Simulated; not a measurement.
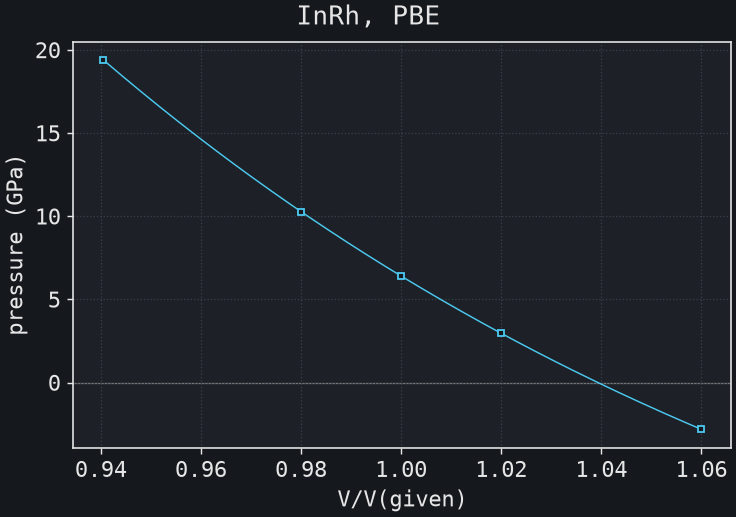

The picture above shows the pressure against V/V(given) for InRh, space group Pm-3m (No. 221).

Cell as given: a = 3.196 Å, b = 3.196 Å, c = 3.196 Å, α = 90.00°, β = 90.00°, γ = 90.00°; 2 atoms.

Method: periodic Kohn-Sham DFT of a crystal at fixed atoms, scaled to the stated factor times the given cell; pressure positive in compression. Level: PBE.

method frozen-core PAW; relativity scalar; k mesh 10×10×10; occupations Fermi–Dirac; smearing width 0.03 eV; wave cutoff 420 eV; PAW set soft_2.

V(given) is 16.32 Å³/atom.

Question: How does the pressure vary with V/V(given)?

Answer: It falls from 19.4 GPa at V/V(given) 0.941 to −2.8 GPa at 1.060, and changes sign near 1.041.

Question: What does the calculation give for the volume at zero pressure from a fit of the pressures?

Answer: 17 Å³/atom.

Question: What does the calculation give for the bulk modulus from that fit?

Answer: 150 GPa.

Time and hardware: 5 timed runs behind this (inputs of 2 atoms) needed 6.4 to 29 s of wall time each (median 6.6 s), on one thread (processor not recorded). The program was a development build.
